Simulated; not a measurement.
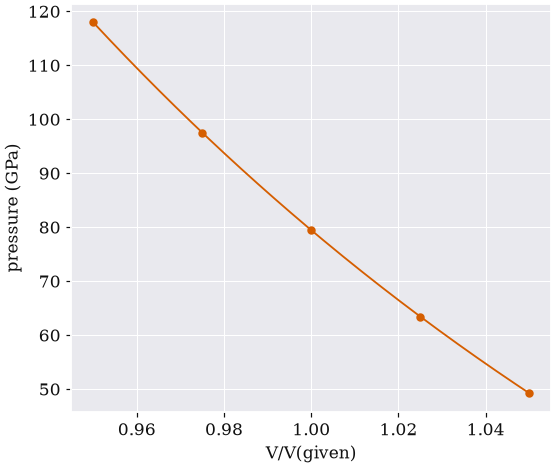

The picture above shows the pressure against V/V(given).

Method: periodic Kohn-Sham DFT of a crystal at fixed atoms, scaled to the stated factor times the given cell; pressure positive in compression. Level: PBE.

For which of these solids was it computed?
A. GaP, Fm-3m (No. 225), 17.2 Å³/atom
B. InRh, Pm-3m (No. 221), 16.3 Å³/atom
C. WN, Fm-3m (No. 225), 8.8 Å³/atom

C, WN: pressure from 49.2 GPa to 117.9 GPa. The others give: GaP, pressure from −3.789 GPa to 5.028 GPa; InRh, pressure from −2.8 GPa to 19.4 GPa.

For WN, limits of the calculation: cell far from its zero-pressure volume; no spin-orbit coupling on heavy atoms; the volumes run don't bracket the minimum of the energy, so any equilibrium value is extrapolated.

Run times: 15 timed runs behind this (inputs of 2 atoms) took 1.2 to 29 s of wall time each (median 1.3 s), on one thread (processor not recorded). The program was a development build.
